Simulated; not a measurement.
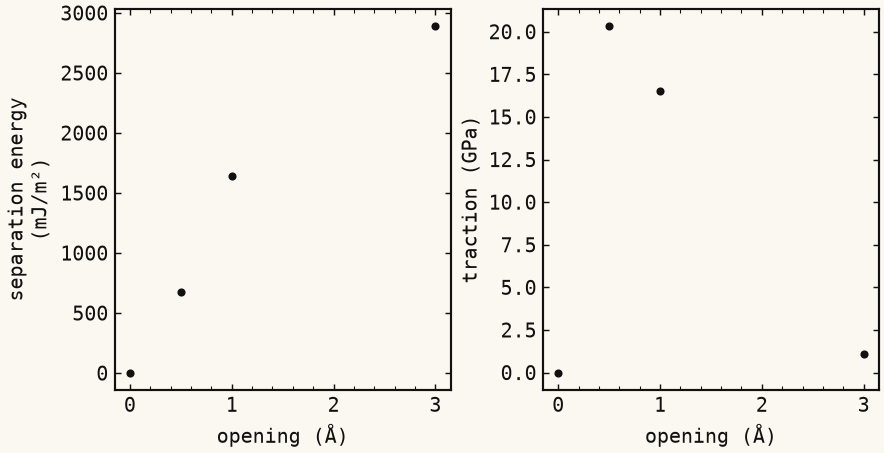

Plotted: separation energy and traction against opening for GePt, space group Pnma (No. 62).

Starting cell:
```yaml
crystal:
  lattice:
    - [0.00000, -3.74452, 0.00000]
    - [0.00000, 0.00000, -6.19055]
    - [11.65427, 0.00000, 0.00000]
  atoms:
    - { symbol: Ge, position: [0.25000, 0.41251, 0.35947] }
    - { symbol: Ge, position: [0.25000, 0.41251, 0.85947] }
    - { symbol: Ge, position: [0.75000, 0.58749, 0.04623] }
    - { symbol: Ge, position: [0.75000, 0.58749, 0.54623] }
    - { symbol: Ge, position: [0.75000, 0.91251, 0.29623] }
    - { symbol: Ge, position: [0.75000, 0.91251, 0.79623] }
    - { symbol: Ge, position: [0.25000, 0.08749, 0.10947] }
    - { symbol: Ge, position: [0.25000, 0.08749, 0.60947] }
    - { symbol: Pt, position: [0.25000, 0.80699, 0.95374] }
    - { symbol: Pt, position: [0.25000, 0.80699, 0.45374] }
    - { symbol: Pt, position: [0.75000, 0.19301, 0.45196] }
    - { symbol: Pt, position: [0.75000, 0.19301, 0.95196] }
    - { symbol: Pt, position: [0.75000, 0.30699, 0.20196] }
    - { symbol: Pt, position: [0.75000, 0.30699, 0.70196] }
    - { symbol: Pt, position: [0.25000, 0.69301, 0.20374] }
    - { symbol: Pt, position: [0.25000, 0.69301, 0.70374] }
```

Calculation: rigid opening of a crystal across a plane by lengthening cell vector c along the normal, one cut a cell, unrelaxed, by plane-wave density functional theory with PAW datasets, free energies less that of the undisturbed cell; scalar-relativistic. Level: PBE, no spin polarisation.

- wave cutoff: 420 eV
- k mesh: 10×6×4
- occupations: Gaussian
- smearing width: 0.15 eV
- k shift: (0, 0, 0) (mesh steps)
- start: relaxed
- height of the cut: 0 (fraction of cell vector c)

Q: How does the separation energy vary with opening?

A: It rises from 0.0 mJ/m² at opening 0.0 Å to 2892.0 mJ/m² at 3.0 Å.

Q: How does the traction vary with opening?

A: It goes from −0.03 GPa at opening 0.0 Å to 1.10 GPa at 3.0 Å, not monotonically, with a high of 20.34 GPa at 0.5 Å.

The computed values:

```csv
opening (Å),separation energy (mJ/m²),traction (GPa)
0.0,0.0,-0.03
0.5,677.0,20.34
1.0,1640.7,16.53
3.0,2892.0,1.10
```

Time and hardware: 4 of the runs behind this (PBE single point; inputs of 16 atoms) took 2 to 4.8 min of wall time each, on 2 threads of AMD EPYC 7R43 (Zen 3). Launch command: `dft run input.yaml --threads 2 --pin off --max-ram 5120MiB --backend cpu --events-out ev --progress --plain --runs-dir out`. The hosts were shared, so the times are rough. The program was a development build.
